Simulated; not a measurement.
**SrPd₅: densities and their changes**

Space group P6/mmm; the calculation finds a residual pressure of about −2 GPa at this fixed cell.

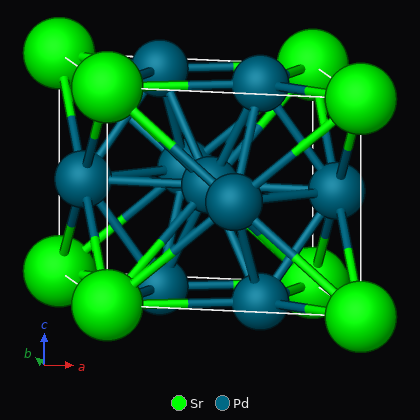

The conventional cell.

```
CELL_PARAMETERS angstrom
5.38300 0.00000 0.00000
-2.69150 4.66181 0.00000
0.00000 0.00000 4.39200
ATOMIC_POSITIONS crystal
Sr 0.00000 0.00000 0.00000
Pd 0.33333 0.66667 0.00000
Pd 0.66667 0.33333 0.00000
Pd 0.50000 0.00000 0.50000
Pd 0.50000 0.50000 0.50000
Pd 0.00000 0.50000 0.50000
```

Theory: DFT PBEsol, scalar-relativistic, plane waves, PAW.

Core electrons are frozen (PAW), so the maps are meaningful between the atoms, not at the nuclei.

## 1. Bonding charge

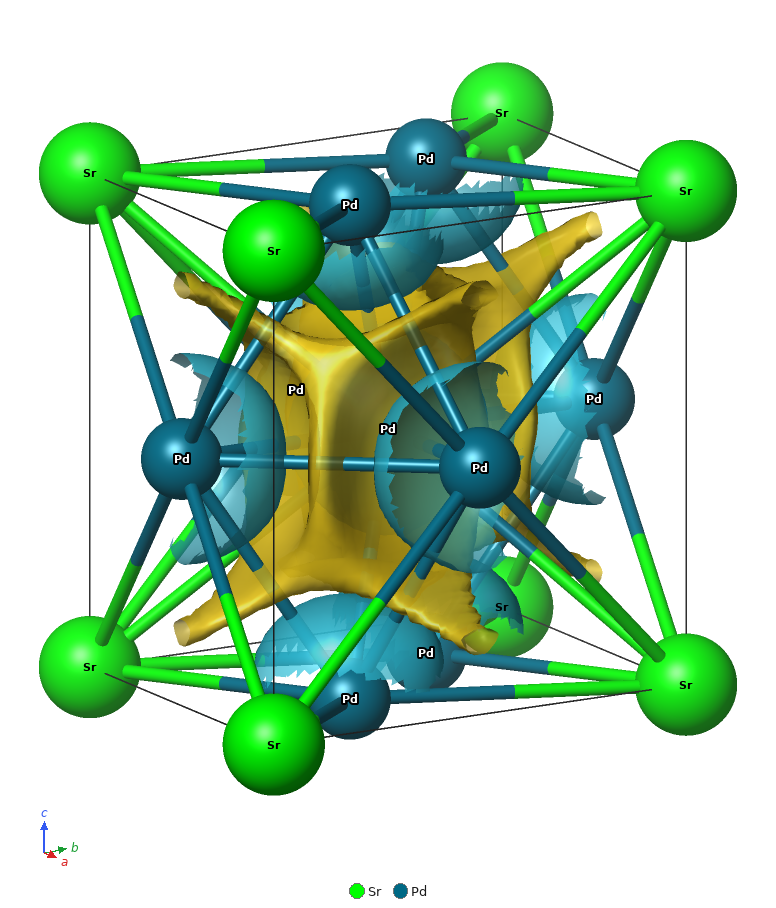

Deformation density (self-consistent density less superposed neutral spherical atoms): yellow surfaces at +0.05 and cyan ones at −0.05 e/Å³, in the conventional cell seen slightly off an axis (the regions close to the nuclei are left out). Cores are masked to 1.0 Å (Sr) and 0.9 Å (Pd).

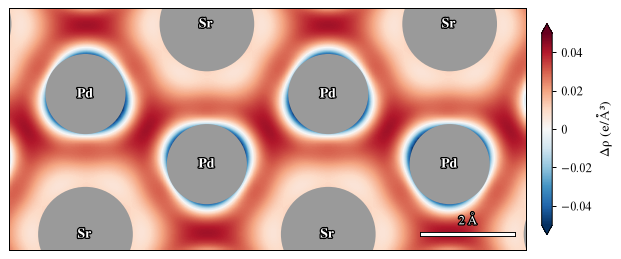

Second picture: a map on the (001) plane of the conventional cell, with grey discs over the atomic cores.

Where does charge go when the atoms form this crystal?

Pd–Pd (2.69 Å): Δρ is +0.06 e/Å³ at the midpoint (this contact isn't in the plane drawn).
Pd–Sr (3.11 Å): Δρ is +0.02 e/Å³ at the midpoint.
Over the whole cell, outside the masked cores, the largest gain, 0.07 e/Å³, lies 1.6 Å from a palladium nucleus, and the largest loss lies at the edge of the masked core of Pd.
In all about 0.37 e an atom is rearranged against the free atoms.

## 2. One group of states

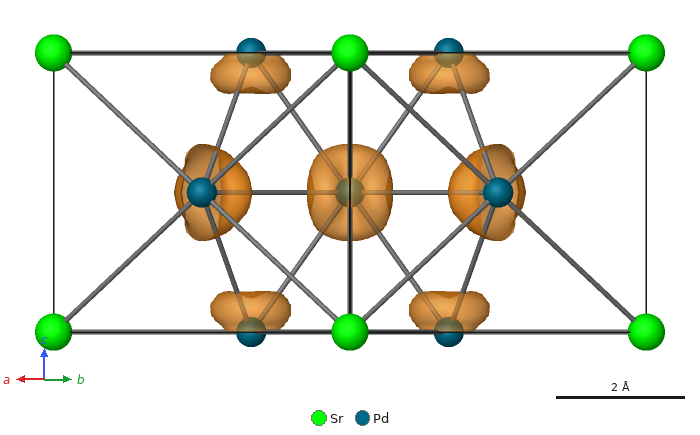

Density of the Kohn–Sham states from −0.25 to +0.25 eV about the Fermi level (the states at the Fermi level), scaled to one electron a cell: orange surface at 0.04 1/Å³, in the conventional cell seen along [110].

Describe these states.

Projected on a minimal set of atomic orbitals (Löwdin), they are Pd 4d (over 95 %).
- In space (atomic cells sized by Bader volumes) the density divides as Pd over 95 % and Sr little.
- It nearly vanishes midway along the shortest Pd–Sr contact.

## 3. Change of volume

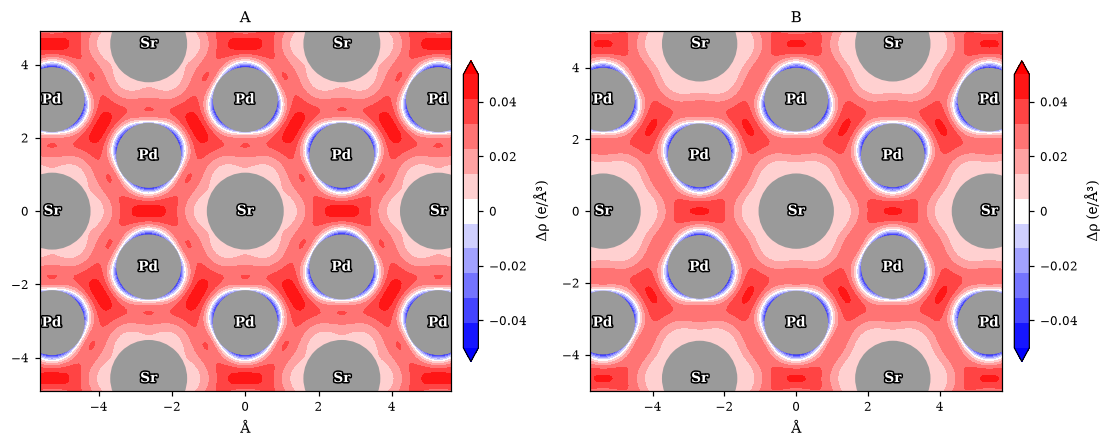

SrPd₅: deformation density on the (001) plane of the conventional cell at two volumes, with the same fractional coordinates and one colour scale. Grey discs cover the cores. Panel A has 94 % of the volume of panel B.

What changes between the database cell and the scaled one?

From B to A, Pd–Sr goes from 3.11 to 3.04 Å, and Δρ at its midpoint from +0.021 to +0.025 e/Å³.
The pressure is −2.1 GPa in B and 6.6 GPa in A.
The rearranged charge is 0.37 e an atom in B and 0.37 e in A.

## 4. Moving an atom

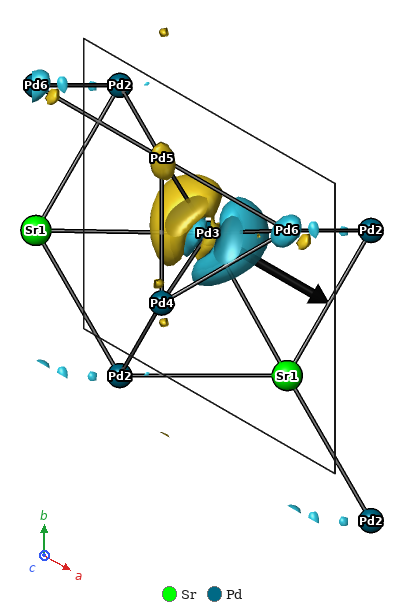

Pd3 was moved by 0.10 Å along [1 0 0] in the axes of the cell drawn (arrow, not to scale). Change of the density less the rigid motion of the neutral atom's own density: yellow surfaces at +0.008 and cyan ones at −0.008 e/Å³, in the cell of the calculation (origin moved) seen along the c axis.

Describe the electronic response.

About 0.11 e is rearranged in the cell. Outside the cores the largest gain lies at the edge of the masked core of Pd, and the largest loss lies there too, on other sides.

How much does the computed force on the atom change?

The force on it changes by 0.47 eV/Å along the move, against it: a stiffness of about 4.7 eV/Å² for this sublattice shift.

## 5. Putting it together

The two pressures give a mean stiffness −ΔP/Δln V of about 141 GPa over this range, with the atoms held at their fractional positions.

Run times: 45 s (base cell), 33 s (state densities), 43 s (scaled cell) and 2.3 min (moved atom), on 2 threads of Arm Neoverse N1, on a shared host.
